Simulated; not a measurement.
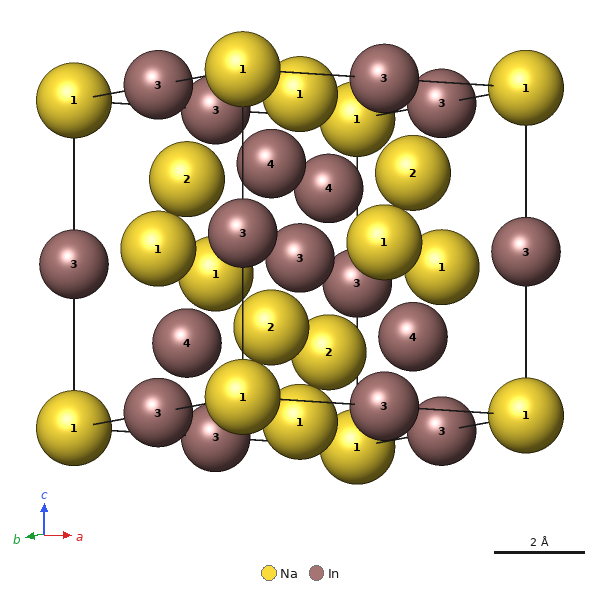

This is a symmetric starting cell of NaIn (made from another compound by putting Na in place of Li). A spheres-only model of the conventional cell (4 times the calculation's cell), seen from a free direction. Lengths and directions refer to the drawn axes.

Method: DFT PBE, scalar-relativistic, plane waves, PAW. Settings: plane-wave cutoff 420 eV; k-point mesh 10 × 10 × 10; occupations gaussian; smearing width 0.1 eV; no spin polarisation.

The variant: All lengths are scaled by −2.0 % (volume −6.0 %), the atoms keeping their fractional coordinates. No relaxation follows. The starting cell wasn't computed here and needn't be at equilibrium, so the pressure needn't be due to the change alone.

Input file:
```yaml
crystal:
  lattice:
    - [0.0, 3.6043106112, 3.6043106112]
    - [3.6043106112, 0.0, 3.6043106112]
    - [3.6043106112, 3.6043106112, 0.0]
  atoms:
    - { symbol: Na, position: [0.0, 0.0, 0.0] }
    - { symbol: Na, position: [0.25, 0.25, 0.25] }
    - { symbol: In, position: [0.5, 0.5, 0.5] }
    - { symbol: In, position: [0.75, 0.75, 0.75] }
basis:
  ecutwfc: 420
kpoints:
  mp_grid: { grid: [10, 10, 10] }
hamiltonian:
  xc: pbe
scf:
  occupations: { method: gaussian, width: 0.1 }
output:
  forces: true
  stress: true
  eigenvalues: true
```

> Predict the response.

The pressure is 3.0 GPa (not all of it need come from the change, since the unchanged cell can be under pressure at this level too). All forces vanish by symmetry. Some distances before and after: In–Na 3.187 → 3.121 Å, In–In 3.187 → 3.121 Å, Na–Na 3.187 → 3.121 Å. The space group stays Fd-3m (No. 227).

The changed structure in the same view:

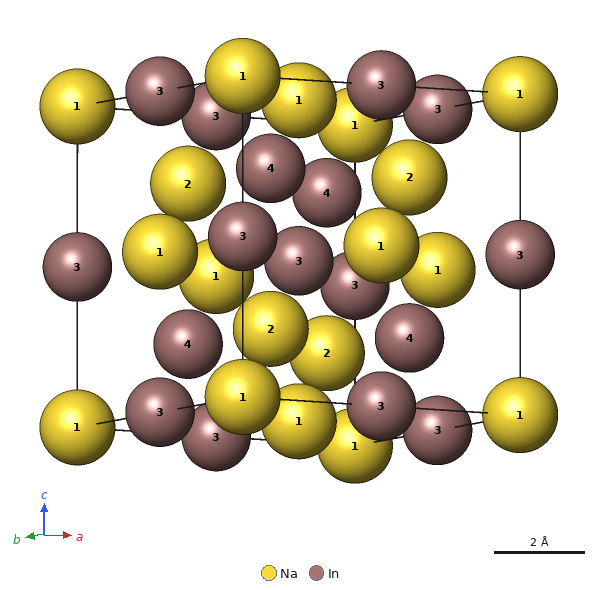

Cost: the PBE single point behind this (4 atoms in its input) took 7 s of wall time on one thread (processor not recorded). The program was a development build.
